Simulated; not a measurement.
Pt: several calculations on one system

## 1. One mode

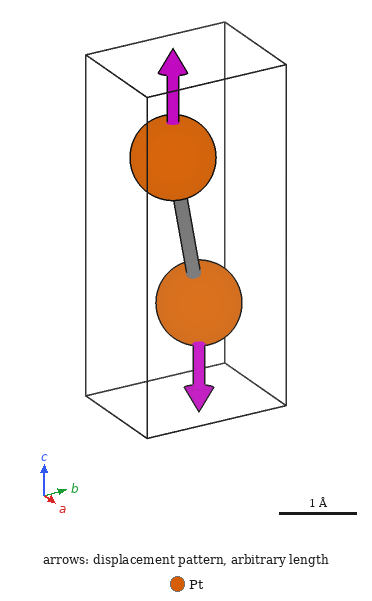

One vibrational mode of a crystal of Pt relaxed at 11 GPa at the zone centre. The purple arrows give the relative displacements of the atoms. Style: ball-and-stick. Shown: the cell of the calculation, slightly off an axis.

The calculation used DFT LDA, scalar-relativistic, plane waves, PAW. Settings: plane-wave cutoff 420 eV; k-point mesh 18 × 18 × 10; occupations fermi dirac; smearing width 0.15 eV; target pressure 11 GPa; no spin polarisation.

The frequencies depend somewhat on the k-mesh and the smearing.

Describe the mode and give its frequency.

This is the B₁g mode at 204 cm⁻¹, the highest optical level, silent by symmetry (neither infrared- nor Raman-active). All motion is along c; atoms of one kind move against one another, with no net shift of their sublattice.

## 2. One mode

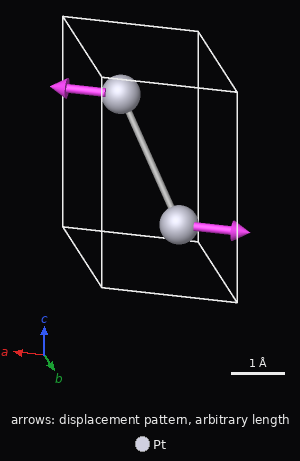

One vibrational mode of a crystal of Pt relaxed at 22 GPa at the zone centre. Displacements are drawn as pink arrows; their common scale and sign are arbitrary. A ball-and-stick model of the cell of the calculation, seen from a free direction.

Theory: DFT LDA, scalar-relativistic, plane waves, PAW.

Input
```yaml
crystal:
  lattice:
    - [2.6693118967, 0.0, 0.0]
    - [-1.3346559484, 2.3116919132, 0.0]
    - [0.0, 0.0, 4.531502537]
  atoms:
    - { symbol: Pt, position: [0.6666666667, 0.3333333333, 0.75] }
    - { symbol: Pt, position: [0.3333333333, 0.6666666667, 0.25] }
basis:
  ecutwfc: 420
kpoints:
  mp_grid: { grid: [18, 18, 10] }
hamiltonian:
  xc: lda
scf:
  occupations: { method: fermi_dirac, width: 0.15 }
output:
  eigenvalues: true
phonons:
  method: dfpt
  eigenvectors: true
```

Command:
```bash
dft run input.yaml --threads 1 --pin off --max-ram 3072MiB --backend cpu --events-out ev --progress --plain --runs-dir out
```

The frequencies depend somewhat on the k-mesh and the smearing.

Give the symmetry, activity and frequency of this mode.

Answer. This is the E₂g mode (doubly degenerate; one member of the set is drawn) at 50 cm⁻¹, the lowest optical level, Raman-active by symmetry. All motion is along a; atoms of one kind move against one another, with no net shift of their sublattice.

## 3. Softest mode

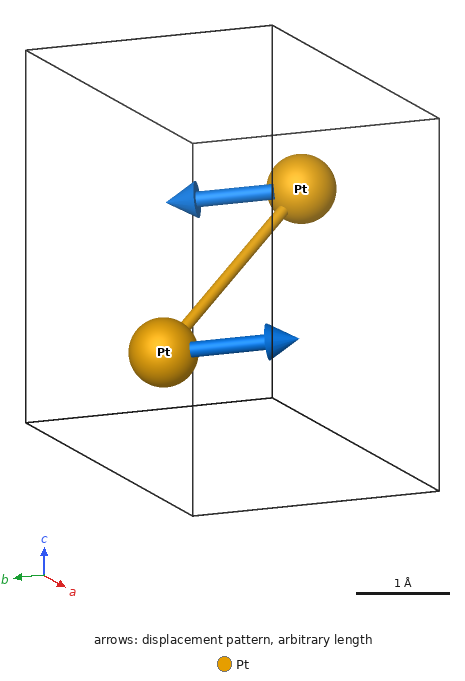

The lowest optical mode of solid Pt relaxed at 5 GPa, space group P6₃/mmc (No. 194), at the zone centre. Displacements are drawn as blue arrows; their common scale and sign are arbitrary. A ball-and-stick model of the cell of the calculation, seen from a free direction.

Theory: DFT LDA, scalar-relativistic, plane waves, PAW.

Input
```yaml
crystal:
  lattice:
    - [2.7076865919, 0.0, 0.0]
    - [-1.353843296, 2.3449253741, 0.0]
    - [0.0, 0.0, 4.6137825076]
  atoms:
    - { symbol: Pt, position: [0.6666666667, 0.3333333333, 0.75] }
    - { symbol: Pt, position: [0.3333333333, 0.6666666667, 0.25] }
basis:
  ecutwfc: 420
kpoints:
  mp_grid: { grid: [18, 18, 10] }
hamiltonian:
  xc: lda
scf:
  occupations: { method: fermi_dirac, width: 0.15 }
output:
  eigenvalues: true
phonons:
  method: dfpt
  eigenvectors: true
```

Command:
```bash
dft run input.yaml --threads 1 --pin off --max-ram 3072MiB --backend cpu --events-out ev --progress --plain --runs-dir out
```

The frequencies depend somewhat on the k-mesh and the smearing.

Question: Is this crystal at a minimum with respect to the drawn distortion?

Answer: Yes: this softest mode has a real frequency, and so have all others here. That speaks for this wave vector alone: the rest of the zone isn't judged here. This is the E₂g mode (doubly degenerate; one member of the set is drawn) at 5.0 meV, the lowest optical level, Raman-active by symmetry. All motion is along b; atoms of one kind move against one another, with no net shift of their sublattice.

Time and hardware: 3 timed runs behind this (LDA phonon) took 88 to 92 s of wall time each, on one thread of AMD EPYC 7R43 (Zen 3). The hosts were shared with other jobs. The program was a development build.
